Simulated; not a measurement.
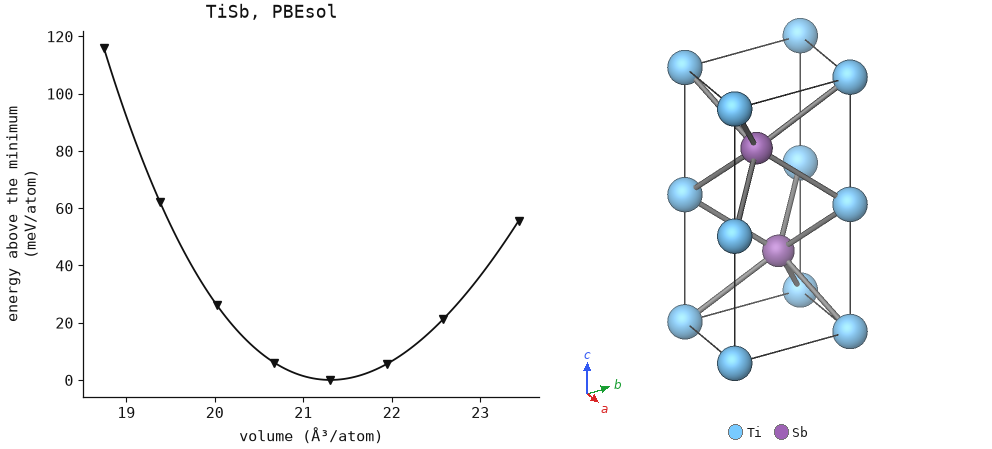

The figure shows the energy above the minimum against volume for TiSb, space group P6_3/mmc (No. 194). The conventional cell is drawn beside the plot.

Structure:
```xyz
4
Lattice="3.9865 0.0000 0.0000 -1.9933 3.4524 0.0000 0.0000 0.0000 6.1913" Properties=species:S:1:pos:R:3 pbc="T T T"
Ti    0.0000    0.0000    0.0000
Ti    0.0000    0.0000    3.0957
Sb    0.0000    2.3016    1.5478
Sb    1.9933    1.1508    4.6435
```

Calculation: third-order Birch-Murnaghan fit to density functional energies at scaled volumes of the given relaxed cell, shape and atoms relaxed at each volume (as far as symmetry leaves them free); energies count from the fitted minimum; plane waves with PAW datasets, Γ-centred k mesh. Level: PBEsol, no spin polarisation.

| setting | value |
| --- | --- |
| wave cutoff | 420 eV |
| k mesh | 12×12×8 |
| occupations | Gaussian |
| smearing width | 0.1 eV |

From this curve and the settings, what does the calculation give for the pressure at the same points?

The pressure falls from 16.02 GPa at volume 18.747 Å³/atom to −7.65 GPa at 23.433 Å³/atom, and changes sign near 21.30 Å³/atom.

| volume (Å³/atom) | pressure (GPa) |
| --- | --- |
| 18.747 | 16.02 |
| 19.386 | 11.19 |
| 20.025 | 6.92 |
| 20.664 | 3.20 |
| 21.303 | 0.00 |
| 21.942 | −2.72 |
| 22.581 | −5.06 |
| 23.433 | −7.65 |

Wall-clock times with 4 atoms in the input, where recorded: PBEsol fixed-volume relaxation (7 runs), 39 to 59 s each; PBEsol cell relaxation, 86 s. They ran on one thread of Arm Neoverse V1 or Arm Neoverse V2. Launch command: `dft run input.yaml --threads 1 --pin off --max-ram 2560MiB --backend cpu --events-out ev --progress --plain --runs-dir out`. This isn't a like-for-like benchmark. The hosts were shared with other jobs. The program was a development build.
